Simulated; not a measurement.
# HfPt: one change and its effect

System: HfPt (Pm-3m, 2 atoms in the cell).
Method of run 1: DFT, PBEsol, plane waves, PAW, Ueff = 5 eV on Hf d, no spin polarisation.

The structure derives from an entry of the Crystallography Open Database. Text and figures count atoms from 1; the logs count them from 0 in places.

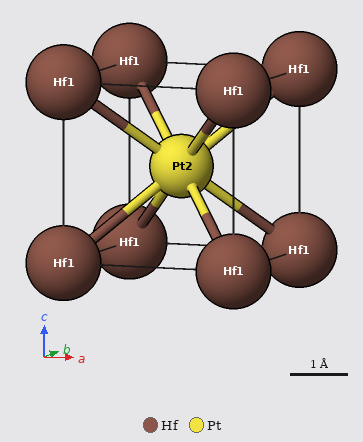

**Figure 1.** The structure as given in the input (ball-and-stick view of the cell of the calculation, seen slightly off an axis; atoms are numbered from 1 in the order of the input).

Input file, run 1:
```yaml
crystal:
  lattice:
    - [3.23, 0.0, 0.0]
    - [0.0, 3.23, 0.0]
    - [0.0, 0.0, 3.23]
  atoms:
    - { symbol: Hf, position: [0.0, 0.0, 0.0] }
    - { symbol: Pt, position: [0.5, 0.5, 0.5] }
kpoints:
  mp_grid: { grid: [11, 11, 11] }
  band_path:
    path:
      - [0.0, 0.0, 0.0]
      - [0.0, 0.5, 0.0]
      - [0.5, 0.5, 0.0]
      - [0.0, 0.0, 0.0]
      - [0.5, 0.5, 0.5]
      - [0.0, 0.5, 0.0]
      - [0.5, 0.5, 0.5]
      - [0.5, 0.5, 0.0]
    npoints: 5
scf:
  occupations: { method: fermi_dirac, width: 0.03 }
hamiltonian:
  xc: pbesol
  pseudopotentials: { kind: paw }
  hubbard: { sites: [{ species: Hf, l: d, u_eff: 5.0 }], double_counting: fll }
output:
  forces: true
  stress: true
  eigenvalues: true
  efg: { contact_densities: true }
```

Command:
```bash
dft run input.yaml --threads 1 --pin off --max-ram 2048MiB --backend cpu --events-out ev --progress --plain --runs-dir out
```

Hardware: 1 thread of Intel Xeon (Granite Rapids), 128 GiB of memory available, shared host.

Output, shortened to warnings, some set-up lines, iterations and results (run 1):
```
Basis set: ecut = 420 eV, 691 PW (Γ), exchange–correlation on 48×48×48 points (8 copies of the dense FFT grid, shifted against one another)
Symmetry: 48 space group operations
k-points: 56 of 1331
Initial density: superposition of atomic densities (chi_scale 0.1, normalization cell, long waves kept (reshape's long-wave potential 0.00 eV rms))
[...]
SCF iter   1: F=—  HF=-27984.175017 eV  |F-HF|=—  |Δ(HF+E_count)|=         —  Δρ=2.82e-1  dr2=4.68e1  ethr=3.10e-3  ⟨swp⟩=4.8  Hψ=5425  notcnv=0
SCF iter   2: F=—  HF=-27978.214100 eV  |F-HF|=—  |Δ(HF+E_count)|=    5.96e0  Δρ=3.30e-2  dr2=1.59e-1  ethr=3.10e-3  ⟨swp⟩=3.2  Hψ=3652  notcnv=0  defer=2
SCF iter   3: F=—  HF=-27978.308948 eV  |F-HF|=—  |Δ(HF+E_count)|=   9.48e-2  Δρ=2.49e-2  dr2=9.84e-2  ethr=3.60e-4  ⟨swp⟩=2.3  Hψ=3225  notcnv=0  defer=18
SCF iter   4: F=—  HF=-27978.406137 eV  |F-HF|=—  |Δ(HF+E_count)|=   9.72e-2  Δρ=1.39e-2  dr2=5.84e-2  ethr=2.24e-4  ⟨swp⟩=2.1  Hψ=2955  notcnv=0  defer=18
SCF iter   5: F=—  HF=-27978.427920 eV  |F-HF|=—  |Δ(HF+E_count)|=   2.18e-2  Δρ=4.65e-3  dr2=9.27e-3  ethr=1.33e-4  ⟨swp⟩=2.0  Hψ=2973  notcnv=0  defer=18
SCF iter   6: F=—  HF=-27978.427181 eV  |F-HF|=—  |Δ(HF+E_count)|=   7.39e-4  Δρ=1.04e-3  dr2=3.30e-4  ethr=2.11e-5  ⟨swp⟩=2.2  Hψ=2597  notcnv=0  defer=18
SCF iter   7: F=—  HF=-27978.427280 eV  |F-HF|=—  |Δ(HF+E_count)|=   9.95e-5  Δρ=4.55e-4  dr2=7.51e-5  ethr=7.51e-7  ⟨swp⟩=2.4  Hψ=2692  notcnv=0  defer=18
SCF iter   8: F=—  HF=-27978.427254 eV  |F-HF|=—  |Δ(HF+E_count)|=   2.66e-5  Δρ=1.21e-4  dr2=6.43e-6  ethr=1.71e-7  ⟨swp⟩=2.2  Hψ=2334  notcnv=0  defer=18
SCF iter   9: F=—  HF=-27978.427253 eV  |F-HF|=—  |Δ(HF+E_count)|=   6.30e-7  Δρ=3.41e-5  dr2=4.98e-7  ethr=1.46e-8  ⟨swp⟩=2.1  Hψ=2570  notcnv=0  defer=18
SCF iter  10: F=-27978.427253 eV  HF=-27978.427253 eV  |F-HF|=4.15e-9  |Δ(HF+E_count)|=   1.05e-7  Δρ=4.38e-6  dr2=5.37e-9  ethr=2.27e-10  ⟨swp⟩=6.6  Hψ=6807  notcnv=0
SCF 1 converged in 10 iterations: F = -27978.427253 eV  dr2 = 5.37e-9
NSCF: frozen V_eff on 36 k-points
SCF converged after 10 iterations
Free energy (F): -27978.427253 eV
Harris-Foulkes:  -27978.427253 eV  (|F-HF|=4.15e-9)
Internal energy: -27978.423724 eV  (E = F + TS)
E sigma→0 (E₀):  -27978.425488 eV
Entropy (-TS):   -0.003529 eV (-1.765 meV/atom)
Fermi energy:    24.964874 eV
--- Per-component energies (eV) ---
  E_band       = 11.770889
  E_kinetic    = 1068.449112
  E_local      = -6091.417259  (includes V_loc(G=0)·N_el)
  E_nonlocal   = -1035.579893
  E_hartree    = 2758.142914
  E_xc         = -561.708452
  E_vxc        = -573.033909  (∫ρ·V_xc dr)
  E_hubbard    = 5.043134  (on-site DFT+U / exact-exchange correction)
  E_vhub       = 2.783654  (the Hubbard potential's part of the band-sum identity)
  E_paw        = -16125.271502  (= ΣΔE_a)
  E_vpaw       = 1124.285734  (= ΣTr[D̂ρ^β])
  E_aug_tail   = 0.000195  (compensation charges beyond the density's cutoff)
  E_ewald      = -7997.620045
  E_core_change = 1.538073  (= ΣΔE_core)
  E_smearing   = -0.003529  (= −TS)
  E_closure    = 0.000000  (closes the sum)
  Σ components = -27978.427253   (vs F -27978.427253, Δ=0.00e0)
--- Forces (eV/Å), atoms counted from 1 ---
  atom   1  Hf    -0.00000000     0.00000000    -0.00000000
  atom   2  Pt     0.00000000    -0.00000000    -0.00000000
  max |Σ_I F_I| component: 4.15e-29 eV/Å
--- Stress (GPa, compression-positive) ---
       22.031238      -0.000000       0.000000
        0.000000      22.031238       0.000000
        0.000000       0.000000      22.031238
  P = ⅓ Tr σ = 22.0312 GPa (220.312 kbar)
--- PAW observables at the nuclei: V_zz in 10²¹ V/m², potentials from the cell's mean, atoms counted from 1 ---
  atom   1  Hf V_zz =    -0.000000   η = 0.0000   by run symmetry: forbidden
            electrostatic potential = -14189.624940 V   contact ρ = 7519161.900904 e/Å³
  atom   2  Pt V_zz =    +0.000000   η = 0.0000   by run symmetry: forbidden
            electrostatic potential = -16127.529854 V   contact ρ = 12069624.477504 e/Å³
Occupation matrices written to [file]
```

For run 2 the input was changed thus:
```diff
-  hubbard: { sites: [{ species: Hf, l: d, u_eff: 5.0 }], double_counting: fll }
```

What does this change do to the results?

The total energies belong to different models, so their difference says nothing on which is more stable or more accurate. The pressure goes from 22.03 to 13.07 GPa. The SCF takes 7 iterations against 10. On the same kind of shared host run 2 took about 0.62 times as long. The two runs start from different initial densities, which also moves the count.

Output, shortened to warnings, some set-up lines, iterations and results (run 2):
```
Basis set: ecut = 420 eV, 691 PW (Γ), exchange–correlation on 48×48×48 points (8 copies of the dense FFT grid, shifted against one another)
Symmetry: 48 space group operations
k-points: 56 of 1331
Initial density: superposition of atomic densities (neutral atoms: chi_scale 0, normalization atom), corrected by the library's trained network
[...]
SCF iter   1: F=—  HF=-27983.653767 eV  |F-HF|=—  |Δ(HF+E_count)|=         —  Δρ=6.22e-3  dr2=1.45e-2  ethr=1.77e-3  ⟨swp⟩=5.8  Hψ=5627  notcnv=0
SCF iter   2: F=—  HF=-27983.651504 eV  |F-HF|=—  |Δ(HF+E_count)|=   2.26e-3  Δρ=2.35e-3  dr2=1.14e-3  ethr=3.29e-5  ⟨swp⟩=2.0  Hψ=2479  notcnv=0  defer=1
SCF iter   3: F=—  HF=-27983.651293 eV  |F-HF|=—  |Δ(HF+E_count)|=   2.11e-4  Δρ=1.15e-3  dr2=3.00e-4  ethr=2.60e-6  ⟨swp⟩=1.9  Hψ=1798  notcnv=0  defer=1
SCF iter   4: F=—  HF=-27983.651190 eV  |F-HF|=—  |Δ(HF+E_count)|=   1.03e-4  Δρ=1.68e-4  dr2=7.97e-6  ethr=6.83e-7  ⟨swp⟩=2.0  Hψ=2442  notcnv=0  defer=1
SCF iter   5: F=—  HF=-27983.651185 eV  |F-HF|=—  |Δ(HF+E_count)|=   5.06e-6  Δρ=1.16e-4  dr2=4.40e-6  ethr=1.81e-8  ⟨swp⟩=2.1  Hψ=2685  notcnv=0  defer=1
SCF iter   6: F=—  HF=-27983.651182 eV  |F-HF|=—  |Δ(HF+E_count)|=   2.75e-6  Δρ=2.98e-5  dr2=1.57e-7  ethr=1.00e-8  ⟨swp⟩=2.2  Hψ=2696  notcnv=0  defer=1
SCF iter   7: F=-27983.651182 eV  HF=-27983.651182 eV  |F-HF|=1.51e-9  |Δ(HF+E_count)|=   2.39e-7  Δρ=9.51e-6  dr2=1.93e-8  ethr=2.27e-10  ⟨swp⟩=5.9  Hψ=5814  notcnv=0
SCF 1 converged in 7 iterations: F = -27983.651182 eV  dr2 = 1.93e-8
NSCF: frozen V_eff on 36 k-points
SCF converged after 7 iterations
Free energy (F): -27983.651182 eV
Harris-Foulkes:  -27983.651182 eV  (|F-HF|=1.51e-9)
Internal energy: -27983.644474 eV  (E = F + TS)
E sigma→0 (E₀):  -27983.647828 eV
Entropy (-TS):   -0.006708 eV (-3.354 meV/atom)
Fermi energy:    24.289917 eV
--- Per-component energies (eV) ---
  E_band       = 12.055293
  E_kinetic    = 1068.146023
  E_local      = -6094.455104  (includes V_loc(G=0)·N_el)
  E_nonlocal   = -1036.030716
  E_hartree    = 2760.926401
  E_xc         = -561.313064
  E_vxc        = -572.612547  (∫ρ·V_xc dr)
  E_paw        = -16124.836236  (= ΣΔE_a)
  E_vpaw       = 1125.159974  (= ΣTr[D̂ρ^β])
  E_aug_tail   = 0.000195  (compensation charges beyond the density's cutoff)
  E_ewald      = -7997.620045
  E_core_change = 1.538073  (= ΣΔE_core)
  E_smearing   = -0.006708  (= −TS)
  E_closure    = -0.000000  (closes the sum)
  Σ components = -27983.651182   (vs F -27983.651182, Δ=0.00e0)
--- Forces (eV/Å), atoms counted from 1 ---
  atom   1  Hf    -0.00000000     0.00000000    -0.00000000
  atom   2  Pt     0.00000000     0.00000000     0.00000000
  max |Σ_I F_I| component: 1.27e-28 eV/Å
--- Stress (GPa, compression-positive) ---
       13.070942       0.000000       0.000000
       -0.000000      13.070942       0.000000
        0.000000      -0.000000      13.070942
  P = ⅓ Tr σ = 13.0709 GPa (130.709 kbar)
--- PAW observables at the nuclei: V_zz in 10²¹ V/m², potentials from the cell's mean, atoms counted from 1 ---
  atom   1  Hf V_zz =    +0.000000   η = 0.0000   by run symmetry: forbidden
            electrostatic potential = -14190.038453 V   contact ρ = 7519121.635764 e/Å³
  atom   2  Pt V_zz =    +0.000000   η = 0.0000   by run symmetry: forbidden
            electrostatic potential = -16126.928543 V   contact ρ = 12069633.186160 e/Å³
```

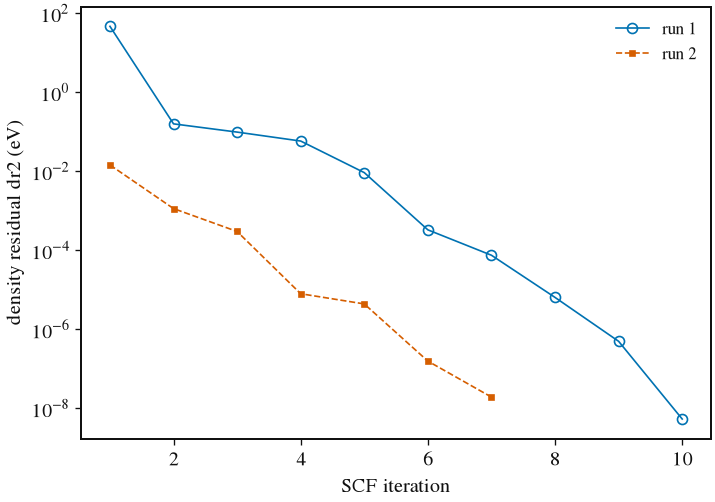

**Figure 2.** Convergence of the two runs: density residual dr2 against the SCF iteration. Run 1 takes 10 iterations in all, and run 2 takes 7.

The two runs side by side:

```tsv
quantity	run 1	run 2
outcome	converged	converged
free energy per atom (eV)	−13989.2136	−13991.8256
energy per atom, smearing taken to zero (eV)	−13989.2127	−13991.8239
pressure (GPa)	22.03	13.07
largest force (eV/Å)	0.000	0.000
SCF iterations	10	7
irreducible k-points	56	56
plane waves at Γ	691	691
wall time (shared host)	6.4 s	3.9 s
```

For both runs: Warnings: the field gradients leave out spin–orbit coupling. Spin–orbit coupling is left out, which matters for Hf and Pt. For run 1: The cell is under a pressure of 22 GPa at this level, so it is not at its equilibrium volume. For run 2: The cell is under a pressure of 13.1 GPa at this level, so it is not at its equilibrium volume.
